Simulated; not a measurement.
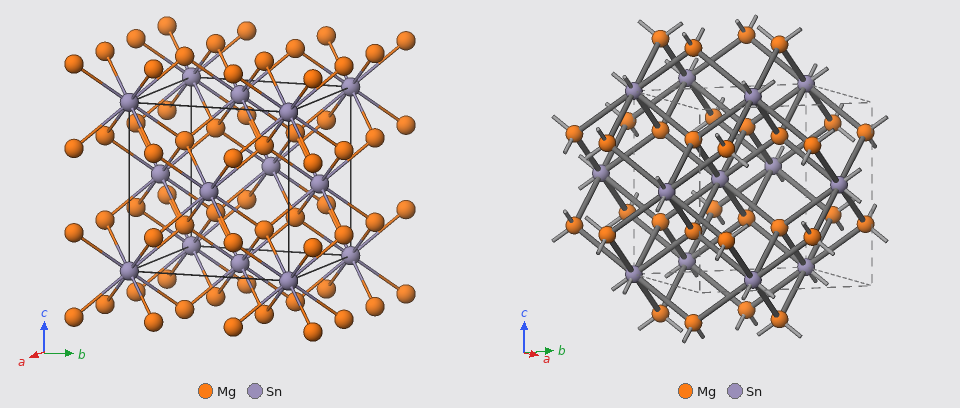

Left: the structure. Right: its underlying net. Nodes are coloured by element. Edges to nodes outside the piece are drawn as stubs.

Mg2Sn (space group Fm-3m, No. 225). Coordinates: coordinates from a relaxation with the program, DFT PBE, scalar-relativistic, plane waves, PAW.

Bonds are taken as Mg–Sn below 3.3 Å; no other contact counts. Simplification: prune 0- and 1-connected atoms, fold 2-connected ones into links.

The result is a binodal (4,8)-connected, three-periodic net: Mg is a 4-connected node; Sn is an 8-connected node, in the ratio 2:1. It is the flu net, known from fluorite. It is a single net, without interpenetration.

```tsv
node	links	point symbol	coordination sequence
Mg	4	4^6	4 22 24 82 64 182 124 322 204 502
Sn	8	4^12.6^12.8^4	8 12 48 42 128 92 248 162 408 252
```

The PBE cell relaxation behind this (6 atoms in its input) took 42 s (wall time) on one thread of AMD EPYC 7R43 (Zen 3), with a peak memory of 0.63 GiB. The host was shared, and the program was a development build.
